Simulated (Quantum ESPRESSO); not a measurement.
## A series of single points on Cu

System: Cu (2 atoms in the cell).
Method: Kohn-Sham DFT of a periodic cell, r2SCAN, SG15 PBE 1.2, no spin polarisation (Quantum ESPRESSO 7.5).

The 7 runs differ only in the geometry, by an even scaling of the cell at fixed fractional positions. The structure derives from a Materials Project entry.

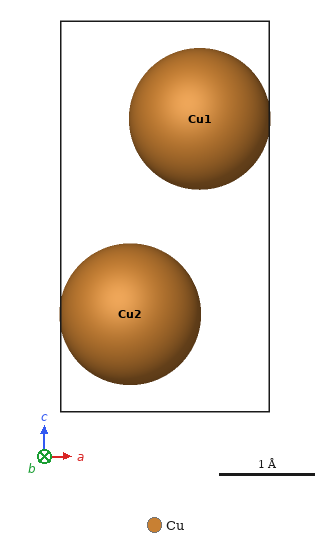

Figure 1. The structure of run 4 (spheres-only view of the cell of the calculation, along the b axis; atoms are numbered from 1 in the order of the input). An atom can appear more than once, as a periodic image.

**Input of run 4**
```
&CONTROL
  calculation = 'scf'
  prefix = 'pwscf'
  outdir = './tmp'
  pseudo_dir = './pseudo'
  tstress = .true.
  disk_io = 'nowf'
/
&SYSTEM
  ibrav = 0
  nat = 2
  ntyp = 1
  ecutwfc = 88
  nbnd = 27
  input_dft = 'r2scan'
  occupations = 'smearing'
  smearing = 'fd'
  degauss = 0.00367493
  nosym = .true.
  nr1 = 36
  nr2 = 36
  nr3 = 48
/
&ELECTRONS
  conv_thr = 1d-08
  electron_maxstep = 120
  mixing_beta = 0.5
/
ATOMIC_SPECIES
Cu    63.5460 Cu_ONCV_PBE-1.2.upf
CELL_PARAMETERS angstrom
   2.5340966698    0.0000000000    0.0000000000
  -1.2670483349    2.1945920917    0.0000000000
   0.0000000000    0.0000000000    4.1125710000
ATOMIC_POSITIONS crystal
Cu     0.6666666667    0.3333333333    0.7500000000
Cu     0.3333333333    0.6666666667    0.2500000000
K_POINTS automatic
6 6 4 0 0 0
```

Command:
```bash
OMP_NUM_THREADS=1 mpirun -n 2 pw.x -nk 2 -in pw.in > pw.out
```

Lattice vectors (Å) and fractional positions of run 4:
```
   2.534097    0.000000    0.000000
  -1.267048    2.194592    0.000000
   0.000000    0.000000    4.112571
Cu  0.666667  0.333333  0.750000
Cu  0.333333  0.666667  0.250000
```

Run 6 differs from it as follows:
```diff
-   2.5340966698    0.0000000000    0.0000000000
-  -1.2670483349    2.1945920917    0.0000000000
-   0.0000000000    0.0000000000    4.1125710000
+   2.5674438712    0.0000000000    0.0000000000
+  -1.2837219356    2.2234716153    0.0000000000
+   0.0000000000    0.0000000000    4.1666899825
```

**Results, with one run withheld**

```csv
run,volume per atom (Å³),"free energy per atom, from the lowest run given (meV)",pressure (GPa)
1,10.749,31.70,13.28
2,10.978,15.69,8.94
3,11.207,5.51,5.09
4,11.436,0.49,1.72
5,11.664,0.00,−1.27
6,11.893,?,?
7,12.122,10.55,−6.23
```

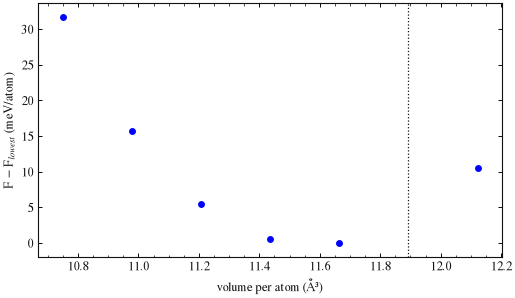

Figure 2. Free energy per atom of the runs given; the dotted line marks run 6.

Estimate the energy of run 6 from the others.

A cubic polynomial in V^(−2/3) (the Birch–Murnaghan form), fitted to the 6 runs given, misses them by under 0.01 meV per atom. With x = V^(−2/3) − 0.19807 Å⁻², it reads F = 1.926 + 1697.3 x + 3.2501e+05 x² + 1.0926e+06 x³ (meV per atom). At run 6 it gives 3.51 meV per atom, and the run itself gives 3.51. The slope of the fit gives a pressure −dF/dV of −3.74 GPa there, and the run prints −3.90 GPa. The two needn't agree exactly: the fit is approximate, and the printed stress carries an error of its own. The fit has its minimum at 11.575 Å³ per atom, where V d²F/dV² gives 149 GPa. Cell shape and fractional positions are held, so this is the stiffness under even scaling; the relaxed bulk modulus wasn't computed.

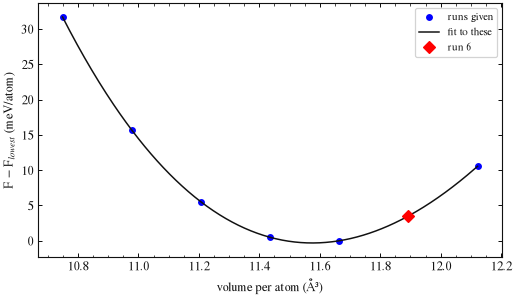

Figure 3. The fit and the withheld run.

**Some lines of the output (run 6)**
```
[...]
     total energy              =    -730.48272796 Ry
     total energy              =    -730.48817724 Ry
     total energy              =    -730.48894589 Ry
     total energy              =    -730.48920007 Ry
     total energy              =    -730.48920955 Ry
     total energy              =    -730.48921166 Ry
     total energy              =    -730.48921215 Ry
     total energy              =    -730.48921220 Ry
     total energy              =    -730.48921221 Ry
     the Fermi energy is    17.0963 ev
!    total energy              =    -730.48921221 Ry
     The total energy is F=E-TS. E is the sum of the following terms:
     Computing stress (Cartesian axis) and pressure
          total   stress  (Ry/bohr**3)                   (kbar)     P=      -39.03
```

Notes: Further notes kept with the run: potentials made for another functional. Points of doubt noted for this run: coarse mesh; potentials made for another functional.

Cost: 7 timed runs behind this (r2SCAN single point; inputs of 2 atoms) needed 62 to 76 s of wall time each (median 69 s), on 2 MPI ranks of Intel Xeon 6975P-C (Granite Rapids). The hosts were shared with other jobs, which can slow a run.
